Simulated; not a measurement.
Input file:

```
crystal:
  lattice:
    - [-3.3227451987, 3.3227451987, 3.0072237606]
    - [3.3227451987, -3.3227451987, 3.0072237606]
    - [3.3227451987, 3.3227451987, -3.0072237606]
  atoms:
    - { symbol: Hf, position: [0.75, 0.25, 0.5] }
    - { symbol: Hf, position: [0.0, 0.0, 0.0] }
    - { symbol: Si, position: [0.25, 0.75, 0.5] }
    - { symbol: Si, position: [0.5, 0.5, 0.0] }
    - { symbol: O, position: [0.1347369477, 0.3189317715, 0.8158051761] }
    - { symbol: O, position: [0.0689317715, 0.7531265954, 0.6841948239] }
    - { symbol: O, position: [0.5031265954, 0.3189317715, 0.1841948239] }
    - { symbol: O, position: [0.0689317715, 0.3847369477, 0.3158051761] }
    - { symbol: O, position: [0.6152630523, 0.9310682285, 0.6841948239] }
    - { symbol: O, position: [0.6810682285, 0.8652630523, 0.1841948239] }
    - { symbol: O, position: [0.2468734046, 0.9310682285, 0.3158051761] }
    - { symbol: O, position: [0.6810682285, 0.4968734046, 0.8158051761] }
basis:
  ecutwfc: 500
kpoints:
  mp_grid: { grid: [6, 6, 6] }
  band_path:
    path:
      - [[0.0, 0.0, 0.0], [0.0, 0.0, 0.5], [-0.5, 0.5, 0.5], [0.0, 0.0, 0.0], [0.45477523, 0.45477523, -0.45477523]]
      - [[-0.45477523, 0.54522477, 0.45477523], [-0.5, 0.5, 0.5]]
      - [[0.0, 0.0, 0.5], [0.25, 0.25, 0.25], [0.0, 0.5, 0.0], [0.0, 0.0, 0.0]]
    npoints: 10
hamiltonian:
  xc: r2scan
scf:
  occupations: { method: gaussian, width: 0.02 }
  n_extra_bands: 30
output:
  forces: true
  stress: true
  eigenvalues: true
  populations: true
  dos: { projected: true, de: 0.02, nscf_kmesh: { grid: [9, 9, 9] } }
  bader: false
  write_density: true
  write_potential: true
  elf: true
  volumetric_format: npy
```

Launched as:

```sh
dft run input.yaml --threads 2 --pin off --max-ram 5120MiB --backend cpu --events-out ev --progress --plain --runs-dir out
```

Below, planes, directions and counts refer to the conventional cell (a = 6.65 Å, b = 6.65 Å, c = 6.01 Å, α = 90.00°, β = 90.00°, γ = 90.00°).

Space group I4₁/amd; computed pressure about −6 GPa in this cell.

The calculation used DFT r2SCAN, scalar-relativistic, plane waves, PAW.

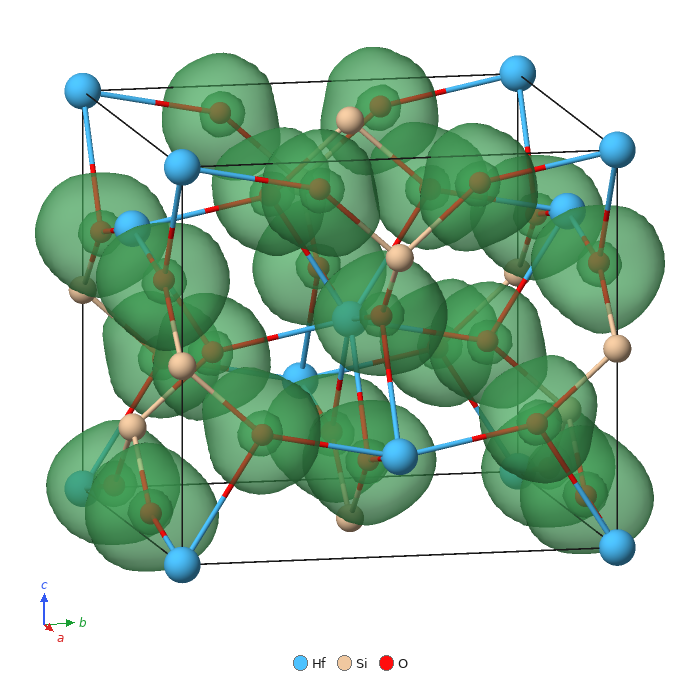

HfSiO₄. Isosurface of the ELF at 0.65 (green), seen slightly off an axis. Only the valence region is drawn (cores and ρ < 0.01 e/Å³ removed). Sticks mark near contacts.

Core electrons are frozen (PAW), and the valence fields are smoothed inside the atomic spheres.

> What do the ELF domains correspond to?

At this value the surface marks out 16 regions on O in which the atom's valence shell and bonds are merged, counted in one cell of 24 atoms. Any copies at cell faces, edges or corners count once. Profiles from the grid: Si–O (1.64 Å): the ELF peaks at about 0.85 between the atoms: a shared but strongly polarised pair. Hf–O (2.14 Å): the ELF peaks at about 0.85 in the valence shell of O, 0.6 Å from its nucleus, and drops to about 0.15 between the two atoms (no localised pair shows between them).

Run time: the r2SCAN single point behind this (12 atoms in its input) took 89 s of wall time on 2 threads of Arm Neoverse V1, with a peak memory of 1.2 GiB. The host was shared with other jobs. The program was a development build.
